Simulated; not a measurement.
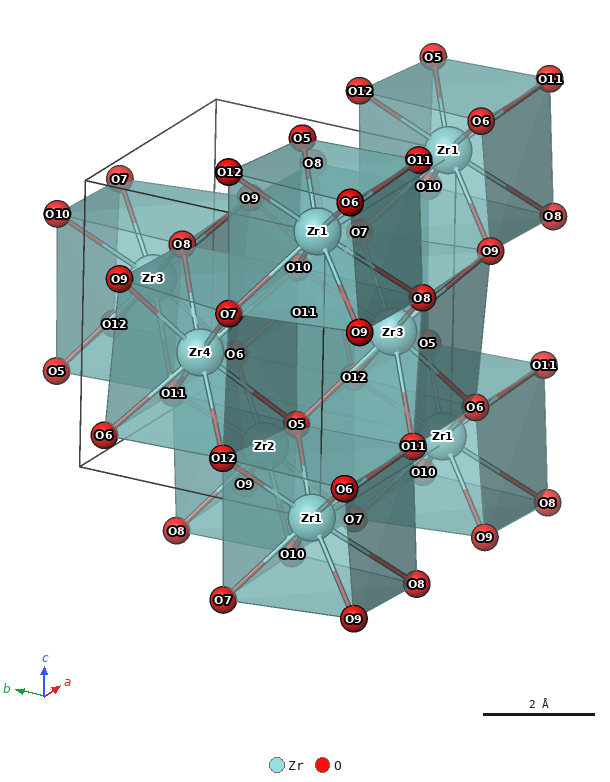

Fig. 1: The structure (polyhedral view of the cell of the calculation, seen at an oblique angle; polyhedra are completed across the faces of the cell; atoms are numbered from 1 in the order of the input). An atom can appear more than once, as a periodic image.

## What a change does: single-point calculation on ZrO2

System: ZrO2 (P1, 12 atoms in the cell).
Method of run A: DFT PBE, scalar-relativistic, plane waves, PAW, no spin polarisation.

The structure derives from an entry of the Crystallography Open Database. Text and figures count atoms from 1; the logs count them from 0 in places.

**Input, run A**
```yaml
crystal:
  lattice:
    - [5.1026158371, 0.0856967924, -0.1097759875]
    - [-0.0856967924, -4.82825404, -0.1573378886]
    - [0.1097759875, -0.1573378886, -5.410433448]
  atoms:
    - { symbol: Zr, position: [-0.0070858688, 0.0294847733, 0.0054544581] }
    - { symbol: Zr, position: [0.4734545395, 0.4872623265, 0.0331045059] }
    - { symbol: Zr, position: [0.5301258815, -0.0049767978, 0.5090568197] }
    - { symbol: Zr, position: [0.0016504788, 0.5098692942, 0.4907261203] }
    - { symbol: O, position: [0.248119267, 0.2362335455, 0.2201475506] }
    - { symbol: O, position: [0.7401469865, 0.7604219365, 0.2287147228] }
    - { symbol: O, position: [0.7399240271, 0.2536896215, 0.7483741827] }
    - { symbol: O, position: [0.2572026667, 0.7303857682, 0.7543757965] }
    - { symbol: O, position: [0.7451745364, 0.7133641678, 0.7821032393] }
    - { symbol: O, position: [0.2528675626, 0.2484793304, 0.7653050613] }
    - { symbol: O, position: [0.2742404699, 0.766422054, 0.2238706548] }
    - { symbol: O, position: [0.7441794528, 0.2693639799, 0.2387668879] }
basis:
  ecutwfc: 420
kpoints:
  mp_grid: { grid: [6, 6, 6] }
hamiltonian:
  xc: pbe
scf:
  occupations: { method: gaussian, width: 0.05 }
output:
  forces: true
  stress: true
  eigenvalues: true
```

Command:
```bash
dft run input.yaml --threads 2 --pin off --max-ram 5120MiB --backend cpu --events-out ev --progress --plain --runs-dir out
```

Hardware: 2 threads of Arm Neoverse V2, 24 GiB of memory available, shared host.

**Output, shortened to warnings, some set-up lines, iterations and results (run A)**
```
Basis set: ecut = 420 eV, 2593 PW (Γ), exchange–correlation on 72×72×80 points (8 copies of the dense FFT grid, shifted against one another)
Symmetry: 1 space group operations
k-points: 112 of 216 (time reversal used)
Initial density: superposition of atomic densities (neutral atoms: chi_scale 0, normalization atom), corrected by the library's trained network
[...]
SCF iter   1: F=—  HF=-21291.578710 eV  |F-HF|=—  |Δ(HF+E_count)|=         —  Δρ=4.11e-3  dr2=1.64e-2  ethr=1.77e-3  ⟨swp⟩=5.3  Hψ=25443  notcnv=0  defer=120
SCF iter   2: F=—  HF=-21291.576054 eV  |F-HF|=—  |Δ(HF+E_count)|=   2.66e-3  Δρ=2.01e-3  dr2=2.75e-3  ethr=1.71e-5  ⟨swp⟩=2.0  Hψ=13044  notcnv=0  defer=152
SCF iter   3: F=—  HF=-21291.576210 eV  |F-HF|=—  |Δ(HF+E_count)|=   1.56e-4  Δρ=9.76e-4  dr2=8.10e-4  ethr=2.86e-6  ⟨swp⟩=2.0  Hψ=8959  notcnv=0  defer=1
SCF iter   4: F=—  HF=-21291.576462 eV  |F-HF|=—  |Δ(HF+E_count)|=   2.52e-4  Δρ=1.79e-4  dr2=4.77e-5  ethr=8.44e-7  ⟨swp⟩=3.0  Hψ=11414  notcnv=0  defer=1
SCF iter   5: F=—  HF=-21291.576420 eV  |F-HF|=—  |Δ(HF+E_count)|=   4.18e-5  Δρ=1.26e-4  dr2=1.95e-5  ethr=4.97e-8  ⟨swp⟩=2.0  Hψ=9545  notcnv=0  defer=1
SCF iter   6: F=—  HF=-21291.576419 eV  |F-HF|=—  |Δ(HF+E_count)|=   1.13e-6  Δρ=4.01e-5  dr2=2.07e-6  ethr=2.03e-8  ⟨swp⟩=2.0  Hψ=9323  notcnv=0  defer=1
SCF iter   7: F=—  HF=-21291.576420 eV  |F-HF|=—  |Δ(HF+E_count)|=   1.07e-6  Δρ=1.40e-5  dr2=2.68e-7  ethr=2.16e-9  ⟨swp⟩=2.0  Hψ=8915  notcnv=0  defer=1
SCF iter   8: F=—  HF=-21291.576420 eV  |F-HF|=—  |Δ(HF+E_count)|=   2.10e-7  Δρ=1.10e-5  dr2=1.33e-7  ethr=1.04e-10  ⟨swp⟩=8.7  Hψ=24870  notcnv=0
SCF iter   9: F=-21291.576420 eV  HF=-21291.576420 eV  |F-HF|=5.90e-9  |Δ(HF+E_count)|=  8.73e-11  Δρ=2.06e-6  dr2=4.33e-9  ethr=1.04e-10  ⟨swp⟩=4.2  Hψ=19874  notcnv=0
SCF 1 converged in 9 iterations: F = -21291.576420 eV  dr2 = 4.33e-9
SCF converged after 9 iterations
Free energy (F): -21291.576420 eV
Harris-Foulkes:  -21291.576420 eV  (|F-HF|=5.90e-9)
Internal energy: -21291.576420 eV  (E = F + TS)
E sigma→0 (E₀):  -21291.576420 eV
Fermi energy:    13.659585 eV
--- Per-component energies (eV) ---
  E_band       = -253.670454
  E_kinetic    = 2756.411089
  E_local      = -4681.381289  (includes V_loc(G=0)·N_el)
  E_nonlocal   = 686.734148
  E_hartree    = 1558.776422
  E_xc         = -1248.767051
  E_vxc        = -1532.627158  (∫ρ·V_xc dr)
  E_paw        = -13075.879236  (= ΣΔE_a)
  E_vpaw       = -600.379786  (= ΣTr[D̂ρ^β])
  E_aug_tail   = 0.019817  (compensation charges beyond the density's cutoff)
  E_ewald      = -7287.490320
  E_smearing   = -0.000000  (= −TS)
  E_closure    = -0.000000  (closes the sum)
  Σ components = -21291.576420   (vs F -21291.576420, Δ=0.00e0)
--- Forces (eV/Å), atoms counted from 1 ---
  atom   1  Zr    -0.44130278     1.86813827     2.10649232
  atom   2  Zr     2.16908996    -3.17865070     4.30850206
  atom   3  Zr    -0.90706342     1.33112489    -2.06331863
  atom   4  Zr     0.21708073    -0.69149498    -1.95458566
  atom   5  O     -2.50948451     0.83197797    -4.53979635
  atom   6  O      1.11166935    -0.01160595    -3.13961128
  atom   7  O      0.78399340     2.10303178     1.38994245
  atom   8  O     -0.90656845    -1.21907483     1.99865732
  atom   9  O      1.41094732    -2.75177615     3.03591613
  atom  10  O     -0.19115868     0.36602101     2.11853498
  atom  11  O     -1.92369739     0.73595994    -1.97657871
  atom  12  O      1.18648738     0.61636115    -1.28414952
  max |Σ_I F_I| component: 1.24e-5 eV/Å
--- Stress (GPa, compression-positive) ---
       11.401205      -5.548670       5.202954
       -5.548670      32.665534      -4.003100
        5.202954      -4.003099     -15.243303
  P = ⅓ Tr σ = 9.6078 GPa (96.078 kbar)
```

The input of run B differs as follows (lines with − go, lines with + come):
```diff
+  algorithm: direct_min
```

How does run B compare with run A?

Both reach the same energy, so the change doesn't alter the result. On the same kind of shared host run B took about 3.9 times as long.

**Output, shortened to warnings, some set-up lines, iterations and results (run B)**
```
Basis set: ecut = 420 eV, 2593 PW (Γ), exchange–correlation on 72×72×80 points (8 copies of the dense FFT grid, shifted against one another)
Symmetry: 1 space group operations
k-points: 112 of 216 (time reversal used)
Initial density: superposition of atomic densities (neutral atoms: chi_scale 0, normalization atom), corrected by the library's trained network
[...]
SCF iter   1: F=—  HF=-21291.575885 eV  |F-HF|=—  |Δ(HF+E_count)|=         —  Δρ=4.17e-3  dr2=1.71e-2  ethr=1.77e-3  ⟨swp⟩=5.5  Hψ=29753  notcnv=0
SCF iter   2: F=—  HF=-21291.579927 eV  |F-HF|=—  |Δ(HF+E_count)|=   4.04e-3  Δρ=3.12e-3  dr2=1.41e-2  ethr=1.78e-5  ⟨swp⟩=5.3  Hψ=22698  notcnv=0  defer=20
SCF iter   3: F=—  HF=-21291.576885 eV  |F-HF|=—  |Δ(HF+E_count)|=   3.04e-3  Δρ=8.06e-4  dr2=1.86e-3  ethr=1.47e-5  ⟨swp⟩=5.1  Hψ=14556  notcnv=0  defer=61
SCF iter   4: F=—  HF=-21291.576457 eV  |F-HF|=—  |Δ(HF+E_count)|=   4.28e-4  Δρ=3.19e-4  dr2=1.47e-4  ethr=1.08e-7  ⟨swp⟩=3.9  Hψ=27367  notcnv=0
SCF iter   5: F=—  HF=-21291.576425 eV  |F-HF|=—  |Δ(HF+E_count)|=   3.24e-5  Δρ=1.02e-4  dr2=1.64e-5  ethr=2.77e-8  ⟨swp⟩=4.0  Hψ=16655  notcnv=0
SCF iter   6: F=—  HF=-21291.576421 eV  |F-HF|=—  |Δ(HF+E_count)|=   3.95e-6  Δρ=3.47e-5  dr2=1.63e-6  ethr=3.10e-9  ⟨swp⟩=4.0  Hψ=15656  notcnv=0
SCF iter   7: F=—  HF=-21291.576420 eV  |F-HF|=—  |Δ(HF+E_count)|=   3.70e-7  Δρ=6.54e-6  dr2=1.13e-7  ethr=3.07e-10  ⟨swp⟩=3.5  Hψ=14874  notcnv=0
SCF iter   8: F=-21291.576420 eV  HF=-21291.576420 eV  |F-HF|=9.16e-9  |Δ(HF+E_count)|=   2.60e-8  Δρ=2.49e-6  dr2=1.00e-8  ethr=2.14e-11  ⟨swp⟩=4.0  Hψ=16153  notcnv=0
SCF 1 converged in 8 iterations: F = -21291.576420 eV  dr2 = 1.00e-8
  Residual-converged pass: ⟨swp⟩=2.2  Hψ=12125  notcnv=0  max |occ|·‖R‖ = 6.7e-6 eV (tolerance 6.7e-6 eV)  dr2=1.06e-8  dr2_onsite=3.98e-10  max |Δocc| = 9.4e-95
SCF converged after 8 iterations
Stability not checked: this state was not tested for a lower state beside it, because a direct minimisation reached the state, and no test of it is asked (direct_minimisation; see scf.lower_state_search)
Free energy (F): -21291.576420 eV
Harris-Foulkes:  -21291.576420 eV  (|F-HF|=9.16e-9)
Internal energy: -21291.576420 eV  (E = F + TS)
E sigma→0 (E₀):  -21291.576420 eV
Fermi energy:    13.659596 eV
--- Per-component energies (eV) ---
  E_band       = -253.670063
  E_kinetic    = 2756.410711
  E_local      = -4681.379813  (includes V_loc(G=0)·N_el)
  E_nonlocal   = 686.733819
  E_hartree    = 1558.775410
  E_xc         = -1248.767039
  E_vxc        = -1532.627149  (∫ρ·V_xc dr)
  E_paw        = -13075.879005  (= ΣΔE_a)
  E_vpaw       = -600.379703  (= ΣTr[D̂ρ^β])
  E_aug_tail   = 0.019817  (compensation charges beyond the density's cutoff)
  E_ewald      = -7287.490320
  E_smearing   = -0.000000  (= −TS)
  E_closure    = -0.000000  (closes the sum)
  Σ components = -21291.576420   (vs F -21291.576420, Δ=0.00e0)
--- Forces (eV/Å), atoms counted from 1 ---
  atom   1  Zr    -0.44128870     1.86812207     2.10651312
  atom   2  Zr     2.16904664    -3.17861905     4.30851315
  atom   3  Zr    -0.90707156     1.33112007    -2.06334614
  atom   4  Zr     0.21709821    -0.69150050    -1.95458855
  atom   5  O     -2.50945915     0.83196102    -4.53977078
  atom   6  O      1.11166890    -0.01160949    -3.13959851
  atom   7  O      0.78399217     2.10303379     1.38993486
  atom   8  O     -0.90656726    -1.21907501     1.99864019
  atom   9  O      1.41093785    -2.75177046     3.03589193
  atom  10  O     -0.19114775     0.36602201     2.11852918
  atom  11  O     -1.92368348     0.73596799    -1.97655821
  atom  12  O      1.18647524     0.61635628    -1.28412853
  max |Σ_I F_I| component: 3.17e-5 eV/Å
--- Stress (GPa, compression-positive) ---
       11.401256      -5.548696       5.202933
       -5.548696      32.665604      -4.003068
        5.202933      -4.003068     -15.243180
  P = ⅓ Tr σ = 9.6079 GPa (96.079 kbar)
```

**The two runs side by side**

```csv
quantity,run A,run B
outcome,converged,converged
free energy per atom (eV),−1774.2980,−1774.2980
gap on the mesh (eV),1.42,1.42
pressure (GPa),9.61,9.61
largest force (eV/Å),5.777,5.777
SCF iterations,9,–
irreducible k-points,112,112
plane waves at Γ,2593,2593
wall time (shared host),54 s,3.5 min
```
